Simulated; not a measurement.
**Mending a geometry relaxation on TaRu**

System: TaRu (Pm-3m, 2 atoms in the cell).
Method of run 1: DFT, PBEsol, plane waves, PAW, no spin polarisation.

The structure derives from an entry of the Crystallography Open Database. Some settings of this run were made unusual or wrong on purpose. Text and figures count atoms from 1; the logs count them from 0 in places.

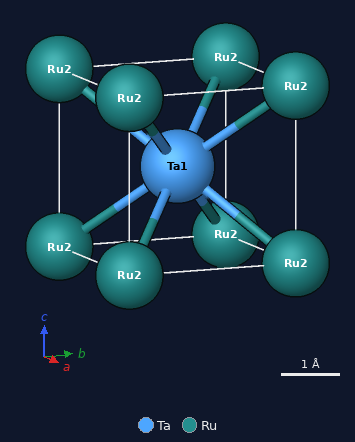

Fig. 1: The input geometry (ball-and-stick view of the cell of the calculation, seen slightly off an axis; atoms are numbered from 1 in the order of the input). An atom can appear more than once, as a periodic image.

**Input, run 1**
```yaml
crystal:
  lattice:
    - [3.1395377623, 0.0, 0.0]
    - [0.0, 3.1395377623, 0.0]
    - [0.0, 0.0, 3.1395377623]
  atoms:
    - { symbol: Ta, position: [0.5, 0.5, 0.5] }
    - { symbol: Ru, position: [0.0, 0.0, 0.0] }
basis:
  ecutwfc: 420
kpoints:
  mp_grid: { grid: [1, 1, 1] }
hamiltonian:
  xc: pbesol
scf:
  occupations: { method: gaussian, width: 0.1 }
  max_iter: 50
output:
  forces: true
  eigenvalues: true
  stress: true
relax:
  adjacent_minimum: "off"
  f_tol: 0.005
  max_steps: 80
  cell: { stress_tol: 0.05 }
```

Launched with:
```bash
dft run input.yaml --threads 4 --pin off --max-ram 11264MiB --backend cpu --events-out ev --progress --plain --runs-dir out
```

Hardware: 4 threads of AMD EPYC (Zen 3), 32 GiB of memory available, shared host.

**Output, shortened to warnings, some set-up lines, iterations and results (run 1)**
```
Basis set: ecut = 420 eV, 619 PW (Γ), exchange–correlation on 48×48×48 points (8 copies of the dense FFT grid, shifted against one another)
Symmetry: 48 space group operations
k-points: 1
Initial density: superposition of atomic densities (neutral atoms: chi_scale 0, normalization atom), corrected by the library's trained network
[...]
SCF iter   1: F=—  HF=-15631.228005 eV  |F-HF|=—  |Δ(HF+E_count)|=         —  Δρ=5.76e-2  dr2=6.61e-1  ethr=1.77e-3  ⟨swp⟩=5.0  Hψ=93  notcnv=0
SCF iter   2: F=—  HF=-15631.082875 eV  |F-HF|=—  |Δ(HF+E_count)|=   1.45e-1  Δρ=2.42e-2  dr2=6.72e-2  ethr=1.77e-3  ⟨swp⟩=2.0  Hψ=36  notcnv=0
SCF iter   3: F=—  HF=-15631.076190 eV  |F-HF|=—  |Δ(HF+E_count)|=   6.69e-3  Δρ=6.31e-3  dr2=5.11e-3  ethr=2.32e-4  ⟨swp⟩=1.0  Hψ=19  notcnv=0
SCF iter   4: F=—  HF=-15631.076064 eV  |F-HF|=—  |Δ(HF+E_count)|=   1.26e-4  Δρ=4.93e-4  dr2=4.98e-5  ethr=1.76e-5  ⟨swp⟩=2.0  Hψ=35  notcnv=0
SCF iter   5: F=—  HF=-15631.076055 eV  |F-HF|=—  |Δ(HF+E_count)|=   9.77e-6  Δρ=4.24e-5  dr2=2.04e-7  ethr=1.72e-7  ⟨swp⟩=1.0  Hψ=19  notcnv=0
[... 30 lines ...]
SCF iter   4: F=—  HF=-15631.750827 eV  |F-HF|=—  |Δ(HF+E_count)|=   4.41e-8  Δρ=4.23e-6  dr2=9.65e-10  ethr=2.14e-10  ⟨swp⟩=2.0  Hψ=33  notcnv=0
SCF iter   5: F=-15631.750827 eV  HF=-15631.750827 eV  |F-HF|=3.64e-12  |Δ(HF+E_count)|=  4.07e-10  Δρ=3.72e-7  dr2=9.96e-12  ethr=3.33e-12  ⟨swp⟩=2.0  Hψ=33  notcnv=0
SCF iter   6: F=-15631.750827 eV  HF=-15631.750827 eV  |F-HF|=5.46e-12  |Δ(HF+E_count)|=  1.82e-12  Δρ=1.95e-8  dr2=2.61e-14  ethr=1.00e-12  ⟨swp⟩=4.0  Hψ=76  notcnv=0
SCF 5 converged in 6 iterations: F = -15631.750827 eV  dr2 = 2.61e-14
relax step   5: F+E_penalty+E_count = -15631.75082653 eV  Δ(F+E_penalty+E_count) = +2.129e-3 eV  max|allowed force component| = 5.789e-27 eV/Å  Δτ_max = 0.0000 Å  P = +0.035 …
basis re-selected at this cell: Δ(F+E_penalty+E_count) = +2.129e-3 eV, ΔP = +0.043 GPa vs the last step (what re-selecting the basis moved, of the pressure what is left beyond the Pulay correction that the steps carried, after the strain that the cell walked since its last selection, with what the …
SCF converged after 6 iterations
Free energy (F): -15631.750827 eV
Harris-Foulkes:  -15631.750827 eV  (|F-HF|=5.46e-12)
Internal energy: -15631.660946 eV  (E = F + TS)
E sigma→0 (E₀):  -15631.705886 eV
Entropy (-TS):   -0.089881 eV (-44.940 meV/atom)
Fermi energy:    27.816230 eV
--- Per-component energies (eV) ---
  E_band       = -42.218582
  E_kinetic    = 892.057780
  E_local      = -1667.976961  (includes V_loc(G=0)·N_el)
  E_nonlocal   = 374.388444
  E_hartree    = 577.271786
  E_xc         = -412.174146
  E_vxc        = -450.201065  (∫ρ·V_xc dr)
  E_paw        = -11677.089144  (= ΣΔE_a)
  E_vpaw       = -345.030340  (= ΣTr[D̂ρ^β])
  E_aug_tail   = -0.000016  (compensation charges beyond the density's cutoff)
  E_ewald      = -3718.605631
  E_core_change = 0.466942  (= ΣΔE_core)
  E_smearing   = -0.089881  (= −TS)
  E_closure    = -0.000000  (closes the sum)
  Σ components = -15631.750827   (vs F -15631.750827, Δ=0.00e0)
--- Forces (eV/Å), atoms counted from 1 ---
  atom   1  Ta    -0.00000000    -0.00000000     0.00000000
  atom   2  Ru     0.00000000    -0.00000000     0.00000000
  max |Σ_I F_I| component: 9.96e-27 eV/Å
--- Stress (GPa, compression-positive) ---
        0.034700      -0.000000      -0.000000
       -0.000000       0.034700      -0.000000
       -0.000000      -0.000000       0.034700
  P = ⅓ Tr σ = 0.0347 GPa (0.347 kbar)
--- Relaxed structure (4 steps of the walk, 4 accepted, 1 SCFs on fresh bases) ---
  F+E_penalty+E_count = -15631.75082653 eV   max|allowed force component| = 5.789e-27 eV/Å   (the final SCF, on the basis selected at the relaxed cell)
  cell:  # Å, volume = 26.4806 Å³
    - [2.9806376692276557, -4.669377026626345e-34, -1.536731601458982e-33]
    - [-4.669377026626345e-34, 2.9806376692276557, 8.024708101613482e-36]
[...]
```

What should be changed in this input?

The input was spoiled on purpose: one k-point for a small cell (`kpoints.mp_grid.grid`). One point cannot sample the zone of a small cell. The run converged all the same; its numbers are those of the faulty input and shouldn't be used.

A run of the same system that converges differs from this input as follows (lines with − go, lines with + come):
```diff
-  mp_grid: { grid: [1, 1, 1] }
+  mp_grid: { grid: [14, 14, 14] }
-  max_iter: 50
```

**Output, shortened to warnings, some set-up lines, iterations and results (run 2)**
```
Basis set: ecut = 420 eV, 619 PW (Γ), exchange–correlation on 48×48×48 points (8 copies of the dense FFT grid, shifted against one another)
Symmetry: 48 space group operations
k-points: 120 of 2744
Initial density: superposition of atomic densities (neutral atoms: chi_scale 0, normalization atom), corrected by the library's trained network
[...]
SCF iter   1: F=—  HF=-15623.531887 eV  |F-HF|=—  |Δ(HF+E_count)|=         —  Δρ=1.38e-2  dr2=8.72e-2  ethr=1.77e-3  ⟨swp⟩=5.1  Hψ=9714  notcnv=0
SCF iter   2: F=—  HF=-15623.526971 eV  |F-HF|=—  |Δ(HF+E_count)|=   4.92e-3  Δρ=8.51e-3  dr2=3.80e-2  ethr=3.01e-4  ⟨swp⟩=1.0  Hψ=3241  notcnv=0
SCF iter   3: F=—  HF=-15623.523287 eV  |F-HF|=—  |Δ(HF+E_count)|=   3.68e-3  Δρ=1.74e-3  dr2=1.16e-3  ethr=1.31e-4  ⟨swp⟩=1.1  Hψ=2277  notcnv=0
SCF iter   4: F=—  HF=-15623.523124 eV  |F-HF|=—  |Δ(HF+E_count)|=   1.63e-4  Δρ=2.92e-4  dr2=1.16e-5  ethr=4.00e-6  ⟨swp⟩=2.3  Hψ=3518  notcnv=0
SCF iter   5: F=—  HF=-15623.523117 eV  |F-HF|=—  |Δ(HF+E_count)|=   7.33e-6  Δρ=2.46e-5  dr2=2.04e-7  ethr=4.01e-8  ⟨swp⟩=2.8  Hψ=4128  notcnv=0
[... 24 lines ...]
SCF iter   6: F=-15623.523117 eV  HF=-15623.523117 eV  |F-HF|=3.64e-12  |Δ(HF+E_count)|=  3.64e-12  Δρ=1.03e-8  dr2=3.08e-14  ethr=1.00e-12  ⟨swp⟩=1.0  Hψ=2280  notcnv=0
SCF iter   7: F=-15623.523117 eV  HF=-15623.523117 eV  |F-HF|=0.00e0  |Δ(HF+E_count)|=    0.00e0  Δρ=5.37e-9  dr2=8.60e-15  ethr=1.00e-12  ⟨swp⟩=1.0  Hψ=2280  notcnv=0
SCF iter   8: F=-15623.523117 eV  HF=-15623.523117 eV  |F-HF|=3.64e-12  |Δ(HF+E_count)|=  3.64e-12  Δρ=2.74e-9  dr2=2.13e-15  ethr=1.00e-12  ⟨swp⟩=2.0  Hψ=6659  notcnv=0
SCF 4 converged in 8 iterations: F = -15623.523117 eV  dr2 = 2.13e-15
relax step   4: F+E_penalty+E_count = -15623.52311733 eV  Δ(F+E_penalty+E_count) = -1.719e-6 eV  max|allowed force component| = 4.799e-30 eV/Å  Δτ_max = 0.0000 Å  P = +0.000 …
basis re-selected at this cell: Δ(F+E_penalty+E_count) = -1.719e-6 eV, ΔP = +0.000 GPa vs the last step (what re-selecting the basis moved, of the pressure what is left beyond the Pulay correction that the steps carried, after the strain that the cell walked since its last selection, with what the …
SCF converged after 8 iterations
Free energy (F): -15623.523117 eV
Harris-Foulkes:  -15623.523117 eV  (|F-HF|=3.64e-12)
Internal energy: -15623.506359 eV  (E = F + TS)
E sigma→0 (E₀):  -15623.514738 eV
Entropy (-TS):   -0.016758 eV (-8.379 meV/atom)
Fermi energy:    22.070187 eV
--- Per-component energies (eV) ---
  E_band       = -160.985759
  E_kinetic    = 881.965329
  E_local      = -1893.710005  (includes V_loc(G=0)·N_el)
  E_nonlocal   = 362.386570
  E_hartree    = 634.920589
  E_xc         = -407.167234
  E_vxc        = -443.405732  (∫ρ·V_xc dr)
  E_paw        = -11672.273571  (= ΣΔE_a)
  E_vpaw       = -338.063035  (= ΣTr[D̂ρ^β])
  E_aug_tail   = -0.000063  (compensation charges beyond the density's cutoff)
  E_ewald      = -3530.094917
  E_core_change = 0.466942  (= ΣΔE_core)
  E_smearing   = -0.016758  (= −TS)
  E_closure    = 0.000000  (closes the sum)
  Σ components = -15623.523117   (vs F -15623.523117, Δ=0.00e0)
--- Forces (eV/Å), atoms counted from 1 ---
  atom   1  Ta     0.00000000     0.00000000    -0.00000000
  atom   2  Ru    -0.00000000    -0.00000000    -0.00000000
  max |Σ_I F_I| component: 7.23e-30 eV/Å
--- Stress (GPa, compression-positive) ---
        0.000083       0.000000       0.000000
       -0.000000       0.000083      -0.000000
        0.000000      -0.000000       0.000083
  P = ⅓ Tr σ = 0.0001 GPa (0.001 kbar)
--- Relaxed structure (3 steps of the walk, 2 accepted, 1 SCFs on fresh bases) ---
  F+E_penalty+E_count = -15623.52311733 eV   max|allowed force component| = 4.799e-30 eV/Å   (the final SCF, on the basis selected at the relaxed cell)
  cell:  # Å, volume = 30.9534 Å³
    - [3.139806798764391, 0.0, 0.0]
    - [0.0, 3.139806798764391, 0.0]
    - [0.0, 0.0, 3.139806798764391]
  atoms:
    - { symbol: Ta, position: [0.5, 0.5, 0.5] }
    - { symbol: Ru, position: [-7.264633815418125e-48, -1.4529267630836254e-49, 0.0] }
```

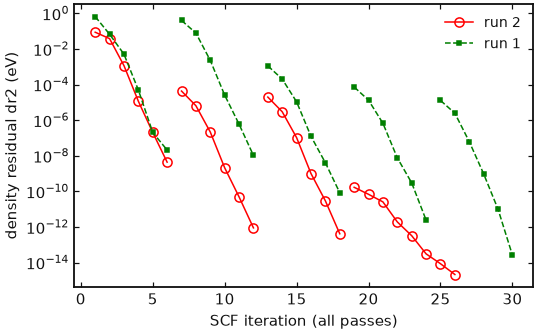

Fig. 2: Convergence of the two runs: density residual dr2 against the SCF iteration. A break in a curve parts two SCF passes. Run 2 takes 26 iterations in all, and run 1 takes 30.

**The two runs side by side**

| quantity | run 1 | run 2 |
| --- | --- | --- |
| outcome | converged | converged |
| free energy per atom (eV) | −7815.8754 | −7811.7616 |
| energy per atom, smearing taken to zero (eV) | −7815.8529 | −7811.7574 |
| gap on the mesh (eV) | 0.00 | 0.00 |
| pressure (GPa) | 0.03 | 0.00 |
| volume per atom (Å³) | 13.24 | 15.48 |
| largest force (eV/Å) | 0.000 | 0.000 |
| SCF iterations | 30 | 26 |
| irreducible k-points | 1 | 120 |
| wall time (shared host) | 1.9 s | 7 s |

The free energy of run 2 is 4113.9 meV per atom higher, which comes mainly from the change of mesh; a solver setting shouldn't move a converged energy. The volume per atom goes from 13.24 to 15.48 Å³. The SCF takes 26 iterations over all geometry steps against 30. The irreducible k-points go from 1 to 120.

Notes on run 2: Spin–orbit coupling is left out, which matters for Ta.
